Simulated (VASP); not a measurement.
## ZnSe: a changed input and its effect

System: ZnSe (2 atoms in the cell).
Method of the first run: Kohn-Sham DFT of a periodic cell, PBEsol, VASP PAW PBE potentials, recommended, no spin polarisation (VASP 6.6.1).

The structure derives from a Materials Project entry. 

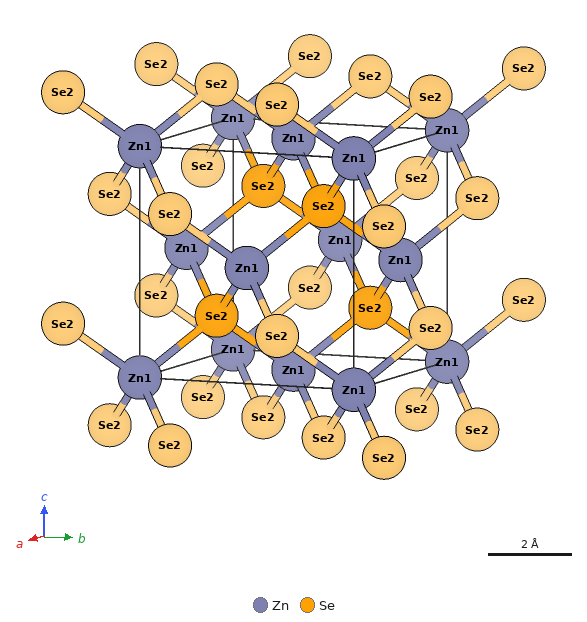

The structure as given in the input (ball-and-stick view of the cell 4 times as large as that of the calculation, set on its symmetry axes, seen slightly off an axis; neighbours outside the cell are drawn fainter; atoms are numbered from 1 in the order of the input).

## INCAR, the first run
```
  PREC = Accurate
  ENCUT = 700
  EDIFF = 1E-6
  ISMEAR = 0
  SIGMA = 0.02
  LREAL = F
  LASPH = T
  NELM = 80
  ALGO = Normal
  ISIF = 2
  LWAVE = F
  LCHARG = F
  GGA = PS
  NBANDS = 16
```

## KPOINTS, the first run
```
Automatic mesh
0
Gamma
  8 8 8
```

## POSCAR, the first run
```
ZnSe
1.0
    0.0000000000      2.8202400000      2.8202400000
    2.8202400000      0.0000000000      2.8202400000
    2.8202400000      2.8202400000      0.0000000000
Zn Se
1 1
Direct
    0.0000000000      0.0000000000      0.0000000000
    0.2500000000      0.2500000000      0.2500000000
```

Command:
```bash
cat potpaw_PBE.64/Zn/POTCAR potpaw_PBE.64/Se/POTCAR > POTCAR
mpirun -np 1 vasp_std > vasp.out
```

Hardware: 1 thread of Intel Xeon (Sapphire Rapids), 360 GiB of memory available, shared host.

## OSZICAR and lines of OUTCAR (the first run)
```
N       E                     dE             d eps       ncg     rms          rms(c)
DAV:   1     0.996108165462E+02    0.99611E+02   -0.10357E+04   928   0.160E+03
DAV:   2    -0.142314586858E-01   -0.99625E+02   -0.93695E+02   968   0.296E+02
DAV:   3    -0.701012059942E+01   -0.69959E+01   -0.69495E+01  1168   0.711E+01
DAV:   4    -0.707825686990E+01   -0.68136E-01   -0.68117E-01  1080   0.720E+00
DAV:   5    -0.707854820898E+01   -0.29134E-03   -0.29134E-03  1216   0.449E-01    0.479E+00
DAV:   6    -0.679548172013E+01    0.28307E+00   -0.63132E-01  1232   0.275E+01    0.372E+00
DAV:   7    -0.677605698897E+01    0.19425E-01   -0.16486E-01  1088   0.387E+00    0.162E+00
DAV:   8    -0.677339455625E+01    0.26624E-02   -0.40140E-03  1248   0.677E-01    0.427E-01
DAV:   9    -0.677319642147E+01    0.19813E-03   -0.84115E-04  1064   0.309E-01    0.642E-02
DAV:  10    -0.677325244061E+01   -0.56019E-04   -0.20920E-04  1264   0.178E-01    0.213E-02
DAV:  11    -0.677324107806E+01    0.11363E-04   -0.36237E-05  1280   0.848E-02    0.411E-03
DAV:  12    -0.677324138563E+01   -0.30757E-06   -0.56989E-06  1152   0.162E-02
   1 F= -.67732414E+01 E0= -.67732414E+01  d E =-.155821E-21
[... from OUTCAR:]
  free energy    TOTEN  =        -6.77324139 eV
  energy without entropy =       -6.77324139  energy(sigma->0) =       -6.77324139
 E-fermi :   1.7395     XC(G=0):  -9.5918     alpha+bet : -7.3095
  free  energy   TOTEN  =        -6.7732413856 eV
  energy  without entropy=       -6.7732413856  energy(sigma->0) =       -6.77324139
```

The input of the second run differs as follows (lines with − go, lines with + come):
```diff
-  ENCUT = 700
+  ENCUT = 520
-  GGA = PS
+  METAGGA = R2SCAN
+  LMIXTAU = T
```

How does the second run compare with the first run?

The total energies belong to different methods, so their difference says nothing on which is more stable or more accurate. The gap on the mesh goes from 1.23 to 1.93 eV. The pressure goes from 0.01 to 0.98 GPa. The functional changes from PBEsol to R2SCAN. The SCF takes 17 iterations against 12. The plane waves at Γ go from 1917.0 to 1243.0. On the same kind of shared host the second run took about 2.7 times as long.

## OSZICAR and lines of OUTCAR (the second run)
```
N       E                     dE             d eps       ncg     rms          rms(c)
DAV:   1     0.708045111938E+02    0.70805E+02   -0.90583E+03   928   0.131E+03
DAV:   2    -0.218428352074E+02   -0.92647E+02   -0.87861E+02  1080   0.264E+02
DAV:   3    -0.276353936392E+02   -0.57926E+01   -0.57762E+01  1128   0.642E+01
DAV:   4    -0.276790224724E+02   -0.43629E-01   -0.43626E-01  1152   0.619E+00
DAV:   5    -0.276792055612E+02   -0.18309E-03   -0.18309E-03  1176   0.347E-01    0.516E+00
DAV:   6    -0.248679586535E+02    0.28112E+01   -0.15272E+00   936   0.344E+01    0.494E+00
DAV:   7    -0.248237372921E+02    0.44221E-01   -0.43196E-01   936   0.115E+01    0.222E+00
DAV:   8    -0.248680967793E+02   -0.44359E-01   -0.14647E-01   928   0.360E+00    0.607E-01
DAV:   9    -0.248413006590E+02    0.26796E-01   -0.14618E-01   928   0.315E+00    0.245E-01
DAV:  10    -0.249055561856E+02   -0.64256E-01   -0.47504E-02   928   0.178E+00    0.103E-01
DAV:  11    -0.249071811844E+02   -0.16250E-02   -0.12423E-03  1256   0.359E-01    0.683E-02
DAV:  12    -0.249071195841E+02    0.61600E-04   -0.39270E-04   944   0.236E-01    0.400E-02
DAV:  13    -0.249073802859E+02   -0.26070E-03   -0.29593E-04   976   0.170E-01    0.161E-02
DAV:  14    -0.249074161836E+02   -0.35898E-04   -0.37123E-05   968   0.607E-02    0.798E-03
DAV:  15    -0.249074198534E+02   -0.36698E-05   -0.46699E-06  1224   0.429E-02    0.197E-03
DAV:  16    -0.249074237290E+02   -0.38755E-05   -0.13195E-06   832   0.123E-02    0.371E-03
DAV:  17    -0.249074239523E+02   -0.22339E-06   -0.13063E-06   728   0.209E-02
   1 F= -.24907424E+02 E0= -.24907424E+02  d E =-.905867E-24
[... from OUTCAR:]
  free energy    TOTEN  =       -24.90742395 eV
  energy without entropy =      -24.90742395  energy(sigma->0) =      -24.90742395
 E-fermi :   1.5588     XC(G=0):  -9.9904     alpha+bet : -7.3095
  free  energy   TOTEN  =       -24.9074239523 eV
  energy  without entropy=      -24.9074239523  energy(sigma->0) =      -24.90742395
```

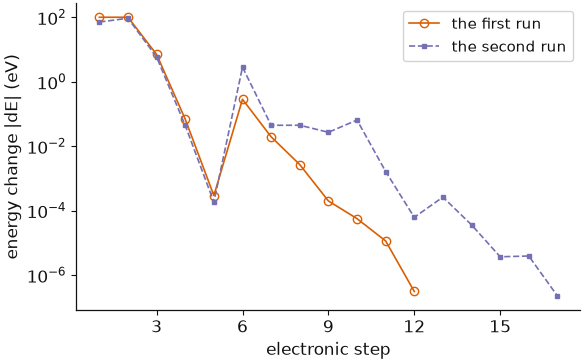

Convergence of the two runs: energy change |dE| against the electronic step. The first run takes 12 steps in all, and the second run takes 17.

## The two runs side by side

| quantity | the first run | the second run |
| --- | --- | --- |
| outcome | converged | converged |
| free energy per atom (eV) | −3.3866 | −12.4537 |
| gap on the mesh (eV) | 1.23 | 1.93 |
| pressure (GPa) | 0.01 | 0.98 |
| largest force (eV/Å) | 0.000 | 0.000 |
| SCF iterations | 12 | 17 |
| irreducible k-points | 29 | 29 |
| plane waves at Γ | 1917 | 1243 |

Wall times with 2 atoms in the input: PBEsol single point, 30 s; r2SCAN single point, 80 s. They ran on one MPI rank of Intel Xeon Platinum 8488C (Sapphire Rapids). This isn't a like-for-like benchmark. The machines were shared with other jobs.
